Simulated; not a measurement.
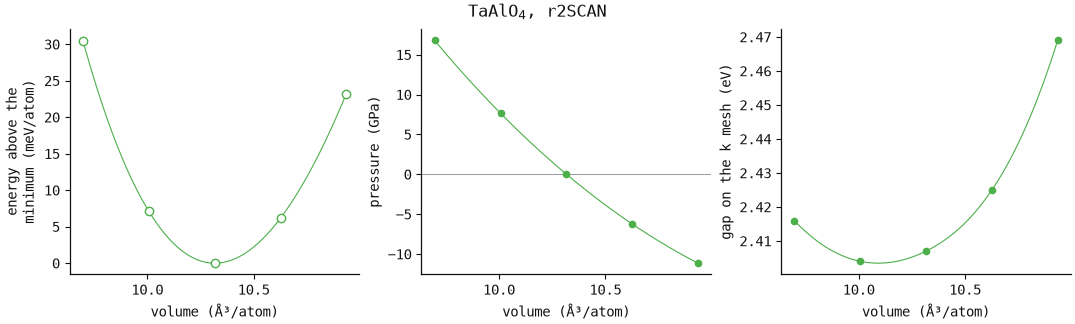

Computed with an electronic-structure code: third-order Birch-Murnaghan fit to density functional energies at scaled volumes of the given relaxed cell, shape and atoms relaxed at each volume (as far as symmetry leaves them free); energies count from the fitted minimum; plane waves with PAW datasets, Γ-centred k mesh. Level: r2SCAN, no spin polarisation.

- wave cutoff: 500 eV
- k mesh: 6×6×10
- occupations: Gaussian
- smearing width: 0.02 eV

Structure:
```cif
data_structure
_symmetry_space_group_name_H-M 'P 1'
_symmetry_Int_Tables_number 1
_cell_length_a 4.5526
_cell_length_b 4.5526
_cell_length_c 2.9870
_cell_angle_alpha 90.000
_cell_angle_beta 90.000
_cell_angle_gamma 91.044
_cell_volume 61.90
loop_
_atom_site_label
_atom_site_type_symbol
_atom_site_fract_x
_atom_site_fract_y
_atom_site_fract_z
_atom_site_occupancy
Ta1 Ta 0.00000 0.00000 0.00000 1
Al1 Al 0.50000 0.50000 0.50000 1
O1 O 0.69172 0.69172 0.00000 1
O2 O 0.79865 0.20135 0.50000 1
O3 O 0.20135 0.79865 0.50000 1
O4 O 0.30828 0.30828 0.00000 1
```

Energy above the minimum, pressure and gap on the k mesh against volume for TaAlO₄, space group Cmmm (No. 65).

A third-order Birch–Murnaghan fit gives V0 = 10.32 Å³/atom, B0 = 229 GPa and B′ = 5.7. The energy above the minimum is 30.5 meV/atom at volume 9.697 Å³/atom and 23.2 meV/atom at 10.935 Å³/atom; the lowest computed point is at volume 10.316 Å³/atom (0.0 meV/atom). The pressure falls from 16.79 GPa at volume 9.697 Å³/atom to −11.15 GPa at 10.935 Å³/atom, and changes sign near 10.32 Å³/atom. The gap on the k mesh stays open and runs from 2.416 eV at volume 9.697 Å³/atom to 2.469 eV at 10.935 Å³/atom, with its least value, 2.404 eV, at 10.007 Å³/atom.

Input of one of the runs behind the figure:
```
crystal:
  lattice:
    - [3.224356, -3.279989, 0.0]
    - [3.224356, 3.279989, 0.0]
    - [0.0, 0.0, 3.013948]
  atoms:
    - { symbol: Ta, position: [0.0, 0.0, 0.0] }
    - { symbol: Al, position: [0.5, 0.5, 0.5] }
    - { symbol: O, position: [0.691802, 0.691802, 0.0] }
    - { symbol: O, position: [0.798437, 0.201563, 0.5] }
    - { symbol: O, position: [0.201563, 0.798437, 0.5] }
    - { symbol: O, position: [0.308198, 0.308198, 0.0] }
basis:
  ecutwfc: 500
kpoints:
  mp_grid: { grid: [6, 6, 10] }
hamiltonian:
  xc: r2scan
scf:
  occupations: { method: gaussian, width: 0.02 }
output:
  forces: true
  stress: true
  eigenvalues: true
relax:
  adjacent_minimum: "off"
  f_tol: 0.005
  max_steps: 80
  cell: { stress_tol: 0.05 }
```

Wall time of the runs with 6 atoms in the input, where recorded: r2SCAN fixed-volume relaxation (4 runs), 97 s to 1.8 min each; r2SCAN cell relaxation, 1.8 min. They ran on one thread (processor not recorded). The times give a sense of scale, and aren't a controlled comparison. The program was a development build.
